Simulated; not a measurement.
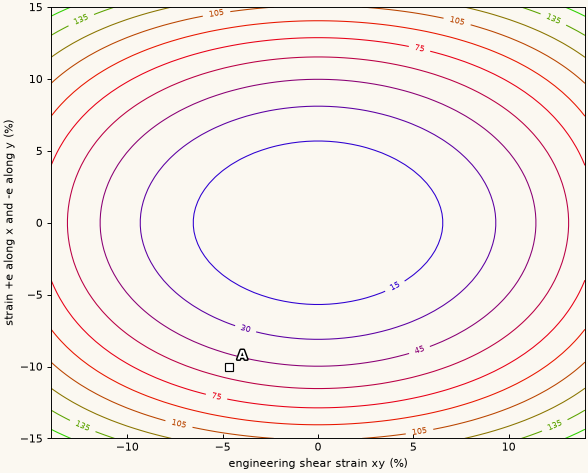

Cu (Fm-3m, No. 225; 1 atom in the cell). 
- The energy is mapped over two homogeneous strains (x, y and z along the cube axes).
- Coordinates scanned: (1) engineering shear strain xy; (2) strain +e along x and -e along y.
- Nothing is relaxed (symmetry fixes all fractional coordinates).
- The scan uses a 7 × 7 grid; 16 points were computed and 33 follow by symmetry.
- Points are written as (first, second).
- All energies are given in meV/atom relative to the lowest grid point.
- All numbers below come from DFT PBEsol, scalar-relativistic, plane waves, PAW. Settings: cutoff 520 eV, k-mesh 22×22×22, gaussian smearing 0.15 eV, no spin polarisation.

The picture shows contour lines labelled in meV/atom, the point A. Between grid points the surface is interpolated.

Question: Is A at rest? If not, where is it pushed?

Answer: A, at (−4.7 %, −10 %), is not a stationary point. The computed force is 3 meV/atom for each 1 % towards larger values of engineering shear strain xy and 8.7 meV/atom for each 1 % towards larger values of the second coordinate.

PAW datasets: the set soft_1.

Cost: the run behind this took 14 min of wall time on one thread of Arm Neoverse N1. Command: `dft run input.yaml --threads 1 --pin off --max-ram 2048MiB --backend cpu --events-out ev --progress --plain --runs-dir out`. The host was shared, so the time is rough. The program was a development build.
